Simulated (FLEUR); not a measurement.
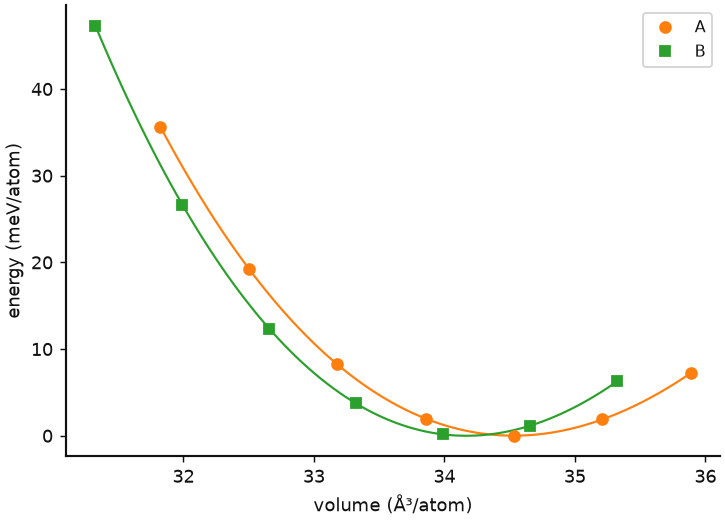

The figure compares two calculations of the energy against volume, each curve from its own zero. The first is for BiTe, space group Fm-3m (No. 225).

The cell holds 2 atoms.

Method: all-electron LAPW DFT, no spin polarisation; energies at scaled volumes of the given cell, shape and fractions fixed, counted from the fit's minimum, third-order Birch-Murnaghan fit (FLEUR MaX-R8.1 (later development tree)). Level: PBE.

- k mesh: 7×7×7
- occupations: Fermi–Dirac
- smearing width: 0.05 eV
- potentials: all electron
- program settings: basis FLAPW, kmax 4.1 1/bohr

In the second, Bi is replaced by La on all its sites, which gives LaTe in the same structure.

Which of A and B is the second calculation, and what did the change do?

B. The equilibrium volume falls from 34.53 to 34.17 Å³/atom (−1.0 %) and the bulk modulus rises from 46.4 to 54.6 GPa (+18 %).

For BiTe, limits of the calculation: spin-orbit coupling left out, heavy elements.

V0 and the bulk modulus come from third-order Birch–Murnaghan fits.
